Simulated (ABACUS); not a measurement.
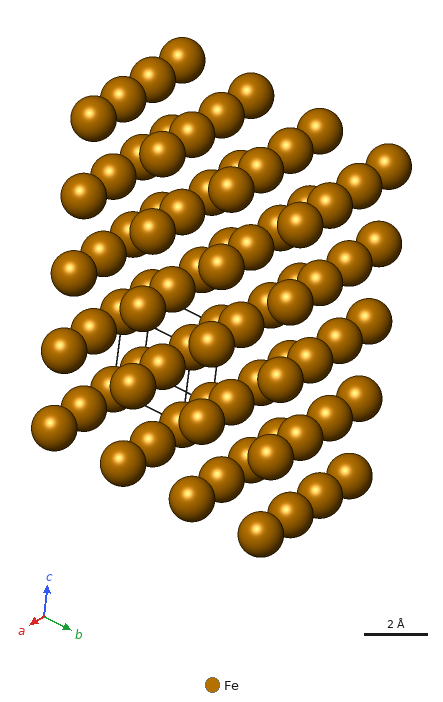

Fig. 1: The input geometry (spheres-only view of the cell of the calculation, repeated 3 × 3 × 4, seen slightly off an axis).

Fe: band-structure run

The run: band-structure run of Fe (Im-3m, 1 atom in the cell). Method and program: Kohn-Sham DFT of a periodic cell, WC, GBRV ultrasoft 1.5 PBEsol, spin-polarised (ABACUS 3.10.1).

The structure derives from an entry of the Crystallography Open Database. It belongs to a series of runs on one base structure; here: bands on the converged density.

## Log
```
ABACUS v3.10.1

               Atomic-orbital Based Ab-initio Computation at UStc

 ------------------------------------------------------------------------------------

 READING GENERAL INFORMATION
                           global_out_dir = OUT.Fe/
                           global_in_card = INPUT
                               pseudo_dir = ./
                              orbital_dir =
                                    DSIZE = 4
                                    GSIZE = 1

 READING UNITCELL INFORMATION
                                    ntype = 1
                  lattice constant (Bohr) = 1.88973
              lattice constant (Angstrom) = 1

 READING ATOM TYPE 1
                               atom label = Fe
                      L=0, number of zeta = 1
                      L=1, number of zeta = 1
                      L=2, number of zeta = 1
             number of atom for this type = 1
               magnetization of element 1 = 3

                        TOTAL ATOM NUMBER = 1
DIRECT COORDINATES
    atom                   x                   y                   z     mag                  vx                  vy                  vz
taud_Fe1            0.0000000000        0.0000000000        0.0000000000  3.0000        0.0000000000        0.0000000000        0.0000000000

                          Volume (Bohr^3) = 81.1065
                             Volume (A^3) = 12.0187

 Lattice vectors: (Cartesian coordinate: in unit of a_0)
               -1.443              +1.443              +1.443
               +1.443              -1.443              +1.443
               +1.443              +1.443              -1.443
 Reciprocal vectors: (Cartesian coordinate: in unit of 2 pi/a_0)
                   +0             +0.3465             +0.3465
              +0.3465                  +0             +0.3465
              +0.3465             +0.3465                  +0
 The esolver type has been set to : ksdft_pw

                PAO radial cut off (Bohr) = 10

 Read in pseudopotential file is fe_pbesol_v1.5.uspp.F.UPF
                     pseudopotential type = US
          exchange-correlation functional = PBEsol
                 nonlocal core correction = 1
                        valence electrons = 16
                                     lmax = 2
                           number of zeta = 5
                     number of projectors = 6
                           L of projector = 0
                           L of projector = 0
                           L of projector = 1
                           L of projector = 1
                           L of projector = 2
                           L of projector = 2
 XC functional updated to : wc
          exchange-correlation functional = WC
     initial pseudo atomic orbital number = 13
 The readin total magnetization is 3

 SETUP THE ELECTRONS NUMBER
            electron number of element Fe = 16
      total electron number of element Fe = 16
            AUTOSET number of electrons:  = 16
                           occupied bands = 8
                                   NBANDS = 20
                                   NLOCAL = 9

%%%%%%%%%%%%%%%%%%%%%%%%%%%%%%%%%%%%%%%%%%%%%%%%%%%%%%%%%%%%%%%%%%%%%%%%%%%%%%%%%%%%%%%%%%%%%%%%%%%%%%%%%%
 Warning: the number of valence electrons in pseudopotential > 8 for Fe: [Ar] 3d6 4s2
 Pseudopotentials with additional electrons can yield (more) accurate outcomes, but may be less efficient.
 If you're confident that your chosen pseudopotential is appropriate, you can safely ignore this warning.
%%%%%%%%%%%%%%%%%%%%%%%%%%%%%%%%%%%%%%%%%%%%%%%%%%%%%%%%%%%%%%%%%%%%%%%%%%%%%%%%%%%%%%%%%%%%%%%%%%%%%%%%%%

 SETUP THE PLANE WAVE BASIS
 energy cutoff for charge/potential (unit:Ry) = 160
            fft grid for charge/potential = [ 20, 20, 20 ]
                        fft grid division = [ 1, 1, 1 ]
        big fft grid for charge/potential = [ 27, 27, 27 ]
                                     nbxx = 19683
                                     nrxx = 8000

 SETUP PLANE WAVES FOR CHARGE/POTENTIAL
                    number of plane waves = 2779
                         number of sticks = 265

 PARALLEL PW FOR CHARGE/POTENTIAL
     PROC   COLUMNS(POT)             PW
        1            265           2779
 --------------- sum -------------------
        1            265           2779
                            number of |g| = 57
                                  max |g| = 14.4075
                                  min |g| = 0

 energy cutoff for dense charge/potential (unit:Ry) = 320
      fft grid for dense charge/potential = [ 27, 27, 27 ]
                                     nrxx = 19683

 SETUP PLANE WAVES FOR dense CHARGE/POTENTIAL
                    number of plane waves = 7803
                         number of sticks = 535

 PARALLEL PW FOR dense CHARGE/POTENTIAL
     PROC   COLUMNS(POT)             PW
        1            535           7803
 --------------- sum -------------------
        1            535           7803
                            number of |g| = 112
                                  max |g| = 28.5749
                                  min |g| = 0

----------- Double Check Mixing Parameters Begin ------------
mixing_type: broyden
mixing_beta: 0.4
mixing_gg0: 1
mixing_gg0_min: 0.1
mixing_beta_mag: 1.6
mixing_gg0_mag: 0
mixing_ndim: 8
----------- Double Check Mixing Parameters End ------------

 SETUP K-POINTS
                                    nspin = 2
                                   nkstot = 62
K-POINTS DIRECT COORDINATES
 KPOINTS    DIRECT_X    DIRECT_Y    DIRECT_Z  WEIGHT
       1  0.00000000  0.00000000  0.00000000  1.0000
       2  0.05000000 -0.05000000  0.05000000  1.0000
       3  0.10000000 -0.10000000  0.10000000  1.0000
       4  0.15000000 -0.15000000  0.15000000  1.0000
       5  0.20000000 -0.20000000  0.20000000  1.0000
       6  0.25000000 -0.25000000  0.25000000  1.0000
       7  0.30000000 -0.30000000  0.30000000  1.0000
       8  0.35000000 -0.35000000  0.35000000  1.0000
       9  0.40000000 -0.40000000  0.40000000  1.0000
      10  0.45000000 -0.45000000  0.45000000  1.0000
      11  0.50000000 -0.50000000  0.50000000  1.0000
      12  0.45000000 -0.45000000  0.50000000  1.0000
      13  0.40000000 -0.40000000  0.50000000  1.0000
      14  0.35000000 -0.35000000  0.50000000  1.0000
      15  0.30000000 -0.30000000  0.50000000  1.0000
      16  0.25000000 -0.25000000  0.50000000  1.0000
      17  0.20000000 -0.20000000  0.50000000  1.0000
      18  0.15000000 -0.15000000  0.50000000  1.0000
      19  0.10000000 -0.10000000  0.50000000  1.0000
      20  0.05000000 -0.05000000  0.50000000  1.0000
      21  0.00000000  0.00000000  0.50000000  1.0000
      22  0.00000000  0.00000000  0.45000000  1.0000
      23  0.00000000  0.00000000  0.40000000  1.0000
      24  0.00000000  0.00000000  0.35000000  1.0000
      25  0.00000000  0.00000000  0.30000000  1.0000
      26  0.00000000  0.00000000  0.25000000  1.0000
      27  0.00000000  0.00000000  0.20000000  1.0000
      28  0.00000000  0.00000000  0.15000000  1.0000
      29  0.00000000  0.00000000  0.10000000  1.0000
      30  0.00000000  0.00000000  0.05000000  1.0000
[... 32 further k points ...]

           k-point number in this process = 16
       minimum distributed K point number = 15
                             nks(nspin=2) = 32
                          nkstot(nspin=2) = 124

[... K-POINTS CARTESIAN COORDINATES: 32 rows ...]

[... K-POINTS DIRECT COORDINATES: 32 rows ...]

 SETUP PLANE WAVES FOR WAVE FUNCTIONS
     energy cutoff for wavefunc (unit:Ry) = 40
              fft grid for wave functions = [ 20, 20, 20 ]
                    number of plane waves = 603
                         number of sticks = 95

 PARALLEL PW FOR WAVE FUNCTIONS
     PROC   COLUMNS(POT)             PW
        1             95            603
 --------------- sum -------------------
        1             95            603

 SETUP NONLOCAL PSEUDOPOTENTIALS IN PLANE WAVE BASIS
 Fe non-local projectors:
 projector 1 L=0
 projector 2 L=0
 projector 3 L=1
 projector 4 L=1
 projector 5 L=2
 projector 6 L=2
      TOTAL NUMBER OF NONLOCAL PROJECTORS = 18

 Init Non-Local PseudoPotential table :
 Init Non-Local-Pseudopotential done.

                                     npwx = 370

 Make real space PAO into reciprocal space.
       max mesh points in Pseudopotential = 683
     dq(describe PAO in reciprocal space) = 0.01
                                    max q = 763

 number of pseudo atomic orbitals for Fe is 5
WARNING: norm of atomic wavefunction # 4 of atomic type Fe is 0.999999, renormalized
WARNING: norm of atomic wavefunction # 5 of atomic type Fe is 0.999927, renormalized

 -------------------------------------------
 NONSELF-CONSISTENT
 -------------------------------------------
                                 init_chg = file
 try to read charge from file
 Read in the charge density: OUT.Fe//Fe-CHARGE-DENSITY.restart

 PW ALGORITHM --------------- ION=   1  ELEC=   1--------------------------------
 k(1/124) Iter steps (avg)=7 threshold=1e-07
 k(2/124) Iter steps (avg)=8 threshold=1e-07
 k(3/124) Iter steps (avg)=9 threshold=1e-07
 k(4/124) Iter steps (avg)=10 threshold=1e-07
 k(5/124) Iter steps (avg)=12 threshold=1e-07
 k(6/124) Iter steps (avg)=14 threshold=1e-07
 k(7/124) Iter steps (avg)=13 threshold=1e-07
 k(8/124) Iter steps (avg)=15 threshold=1e-07
 k(9/124) Iter steps (avg)=14 threshold=1e-07
 k(10/124) Iter steps (avg)=12 threshold=1e-07
 k(11/124) Iter steps (avg)=12 threshold=1e-07
 k(12/124) Iter steps (avg)=12 threshold=1e-07
 k(13/124) Iter steps (avg)=11 threshold=1e-07
 k(14/124) Iter steps (avg)=11 threshold=1e-07
 k(15/124) Iter steps (avg)=11 threshold=1e-07
 k(16/124) Iter steps (avg)=14 threshold=1e-07
 k(17/124) Iter steps (avg)=7 threshold=1e-07
 k(18/124) Iter steps (avg)=8 threshold=1e-07
 k(19/124) Iter steps (avg)=8 threshold=1e-07
 k(20/124) Iter steps (avg)=10 threshold=1e-07
 k(21/124) Iter steps (avg)=11 threshold=1e-07
 k(22/124) Iter steps (avg)=12 threshold=1e-07
 k(23/124) Iter steps (avg)=14 threshold=1e-07
 k(24/124) Iter steps (avg)=16 threshold=1e-07
 k(25/124) Iter steps (avg)=14 threshold=1e-07
 k(26/124) Iter steps (avg)=12 threshold=1e-07
 k(27/124) Iter steps (avg)=12 threshold=1e-07
 k(28/124) Iter steps (avg)=12 threshold=1e-07
 k(29/124) Iter steps (avg)=11 threshold=1e-07
 k(30/124) Iter steps (avg)=11 threshold=1e-07
 k(31/124) Iter steps (avg)=11 threshold=1e-07
 k(32/124) Iter steps (avg)=13 threshold=1e-07
[... levels at 32 k points of this process ...]

          total magnetism (Bohr mag/cell) = 2.27741
       absolute magnetism (Bohr mag/cell) = 2.39204
                        nelec for spin up = 9.13870
                      nelec for spin down = 6.86130

 Density error is 0.00000000000
                          Error Threshold = 1.00000000000e-07
----------------------------------------------------------
     Energy           Rydberg                 eV
----------------------------------------------------------
 E_KohnSham     -249.4469435227      -3393.8997805924
 E_KS(sigma->0) -249.4464264386      -3393.8927453034
 E_Harris       -249.4469435227      -3393.8997805924
 E_band         -17.5680278863       -239.0252818760
 E_one_elec     -117.9129785931      -1604.2883770178
 E_Hartree      67.3061482933        915.7471272213
 E_xc           -28.0127976599       -381.1336650963
 E_Ewald        -170.8262813949      -2324.2107951217
 E_entropy(-TS) -0.0010341680        -0.0140705780
 E_descf        0.0000000000         0.0000000000
 E_exx          0.0000000000         0.0000000000
 E_Fermi        1.2297937539         16.7322024173
----------------------------------------------------------

 charge density convergence is achieved
 final etot is -3393.8997806 eV
 EFERMI = 16.732202417 eV

 STATE ENERGY(eV) AND OCCUPATIONS    NSPIN == 2
SPIN UP :
 1/16 kpoint (Cartesian) = 0.0000 0.0000 0.0000 (369 pws)
       1       -71.1342      0.0161290
       2       -37.1053      0.0161290
       3       -37.1053      0.0161290
       4       -37.1053      0.0161290
       5        8.07165      0.0161290
       6        14.3223      0.0161290
       7        14.3223      0.0161290
       8        14.3223      0.0161290
       9        15.6046      0.0161290
      10        15.6046      0.0161290
      11        40.0716        0.00000
      12        40.0716        0.00000
      13        40.0716        0.00000
      14        45.2763        0.00000
      15        45.2763        0.00000
      16        47.1946        0.00000
      17        47.1946        0.00000
      18        47.1946        0.00000
      19        47.6382        0.00000
      20        47.6382        0.00000

 2/16 kpoint (Cartesian) = 0.0000 0.034650 0.0000 (345 pws)
       1       -71.1311      0.0161290
       2       -37.1166      0.0161290
       3       -37.1111      0.0161290
       4       -37.1111      0.0161290
       5        8.27033      0.0161290
       6        14.3203      0.0161290
       7        14.3203      0.0161290
       8        14.3756      0.0161290
       9        15.5160      0.0161290
      10        15.6392      0.0161290
      11        38.9634        0.00000
      12        39.8917        0.00000
      13        39.8917        0.00000
      14        43.5671        0.00000
      15        45.2648        0.00000
      16        45.2648        0.00000
      17        46.8429        0.00000
      18        47.2424        0.00000
      19        49.0762        0.00000
      20        50.1688        0.00000

 3/16 kpoint (Cartesian) = 0.0000 0.069300 0.0000 (345 pws)
       1       -71.1223      0.0161290
       2       -37.1479      0.0161290
       3       -37.1280      0.0161290
       4       -37.1280      0.0161290
       5        8.84978      0.0161290
       6        14.3264      0.0161290
       7        14.3264      0.0161290
       8        14.5309      0.0161290
       9        15.2577      0.0161290
      10        15.7368      0.0161290
      11        37.1277        0.00000
      12        38.9133        0.00000
      13        38.9133        0.00000
      14        41.0557        0.00000
      15        44.4499        0.00000
      16        44.4499        0.00000
      17        47.3917        0.00000
      18        50.0417        0.00000
      19        50.8665        0.00000
      20        53.2121        0.00000

 4/16 kpoint (Cartesian) = 0.0000 0.10395 0.0000 (349 pws)
       1       -71.1088      0.0161290
       2       -37.1923      0.0161290
       3       -37.1547      0.0161290
       4       -37.1547      0.0161290
       5        9.75267      0.0161290
       6        14.3719      0.0161290
       7        14.3719      0.0161290
       8        14.7749      0.0161290
       9        14.8532      0.0161290
      10        15.8919      0.0161290
      11        35.4754        0.00000
      12        37.0144        0.00000
      13        37.0144        0.00000
      14        38.6983        0.00000
      15        45.1215        0.00000
      16        45.1215        0.00000
      17        47.6612        0.00000
      18        52.2995        0.00000
      19        53.9285        0.00000
      20        56.4909        0.00000

 5/16 kpoint (Cartesian) = 0.0000 0.13860 0.0000 (345 pws)
       1       -71.0924      0.0161290
       2       -37.2407      0.0161290
       3       -37.1889      0.0161290
       4       -37.1889      0.0161290
       5        10.8486      0.0161290
       6        14.3423      0.0161290
       7        14.4948      0.0161290
       8        14.4948      0.0161290
       9        15.0861      0.0161290
      10        16.1482      0.0161289
      11        34.1513        0.00000
      12        34.7939        0.00000
      13        34.7939        0.00000
      14        36.7334        0.00000
      15        46.6576        0.00000
      16        46.6576        0.00000
      17        48.0781        0.00000
      18        53.1731        0.00000
      19        56.6346        0.00000
      20        58.3009        0.00000

 6/16 kpoint (Cartesian) = 0.0000 0.17325 0.0000 (341 pws)
       1       -71.0749      0.0161290
       2       -37.2845      0.0161290
       3       -37.2275      0.0161290
       4       -37.2275      0.0161290
       5        11.8625      0.0161290
       6        13.7780      0.0161290
       7        14.7261      0.0161290
       8        14.7261      0.0161290
       9        15.4359      0.0161290
      10        16.7015      0.0104642
      11        32.5737        0.00000
      12        32.5737        0.00000
      13        33.1508        0.00000
      14        35.2697        0.00000
      15        48.6728        0.00000
      16        48.6967        0.00000
      17        48.6967        0.00000
      18        50.7991        0.00000
      19        55.6300        0.00000
      20        63.0794        0.00000

[... levels at 26 further k points ...]

 --------------------------------------------
 !FINAL_ETOT_IS -3393.899780592424 eV
 --------------------------------------------

 Output bands in file: OUT.Fe/BANDS_1.dat

 Output bands in file: OUT.Fe/BANDS_2.dat
```

## Standard output
```
ABACUS v3.10.1

               Atomic-orbital Based Ab-initio Computation at UStc

 dft_functional readin is: wc
 dft_functional in pseudopot file is: PBEsol
 Please make sure this is what you need

%%%%%%%%%%%%%%%%%%%%%%%%%%%%%%%%%%%%%%%%%%%%%%%%%%%%%%%%%%%%%%%%%%%%%%%%%%%%%%%%%%%%%%%%%%%%%%%%%%%%%%%%%
 Warning: the number of valence electrons in pseudopotential > 8 for Fe: [Ar] 3d6 4s2
 Pseudopotentials with additional electrons can yield (more) accurate outcomes, but may be less efficient.
 If you're confident that your chosen pseudopotential is appropriate, you can safely ignore this warning.
%%%%%%%%%%%%%%%%%%%%%%%%%%%%%%%%%%%%%%%%%%%%%%%%%%%%%%%%%%%%%%%%%%%%%%%%%%%%%%%%%%%%%%%%%%%%%%%%%%%%%%%%%

 UNIFORM GRID DIM        : 20 * 20 * 20
 UNIFORM GRID DIM(BIG)   : 27 * 27 * 27
 UNIFORM GRID DIM(DENSE) : 27 * 27 * 27
 ---------------------------------------------------------
 ---------------------------------------------------------
 SPIN    KPOINTS         PROCESSORS  THREADS
 2       124             4           4
 ---------------------------------------------------------
 Use plane wave basis
 ---------------------------------------------------------
 ELEMENT NATOM       XC
 Fe      1
 ---------------------------------------------------------
 Initial plane wave basis and FFT box
 ---------------------------------------------------------
 -------------------------------------------
 NONSELF-CONSISTENT :
 -------------------------------------------
 START CHARGE      : file
 ITER      TMAG       AMAG        ETOT/eV          EDIFF/eV         DRHO     TIME/s
 DA1      2.28e+00   2.39e+00  -3.39389978e+03   0.00000000e+00   0.0000e+00   0.71
```

The run was set up as follows.

## Input
```
INPUT_PARAMETERS
suffix              Fe
calculation         nscf
basis_type          pw
pseudo_dir          ./
symmetry            -1
dft_functional      wc
ecutwfc             40.0
pseudo_rcut         10
nspin               2
nbands              20
ks_solver           dav
smearing_method     fd
smearing_sigma      0.00367493
scf_thr             1e-08
scf_nmax            100
mixing_type         broyden
mixing_beta         0.4
ecutrho             320.0
init_chg            file
pw_diag_thr         1e-07
out_band            1
kpar                4
```

## File STRU
```
ATOMIC_SPECIES
Fe 55.8450 fe_pbesol_v1.5.uspp.F.UPF

LATTICE_CONSTANT
1.8897261246

LATTICE_VECTORS
-1.4430000000 1.4430000000 1.4430000000
1.4430000000 -1.4430000000 1.4430000000
1.4430000000 1.4430000000 -1.4430000000

ATOMIC_POSITIONS
Direct

Fe
0.0
1
0.0000000000 0.0000000000 0.0000000000 1 1 1 mag 3
```

## File KPT
```
K_POINTS
8
Line
0.00000000 0.00000000 0.00000000 10 // G
0.50000000 -0.50000000 0.50000000 10 // H
0.00000000 0.00000000 0.50000000 10 // N
0.00000000 0.00000000 0.00000000 10 // G
0.25000000 0.25000000 0.25000000 10 // P
0.50000000 -0.50000000 0.50000000 1 // H
0.25000000 0.25000000 0.25000000 10 // P
0.00000000 0.00000000 0.50000000 1 // N
```

Launch command:
```bash
OMP_NUM_THREADS=1 mpirun -np 4 abacus > log
```

## Summary

| quantity | value |
| --- | --- |
| outcome | converged |
| space group (tolerance 0.01 Å) | Im-3m (229) |
| electrons treated | 16 |
| Fermi energy of the self-consistent step | 16.583 eV |
| net moment of the cell | 2.28 μB |
| integrated absolute moment | 2.39 μB |
| hardware | 4 threads of Intel Xeon (Sapphire Rapids), 16 GiB of memory available, shared host |
| wall time | 1.3 s (CPU time 4.9 s) |
| peak memory | 0.36 GiB |
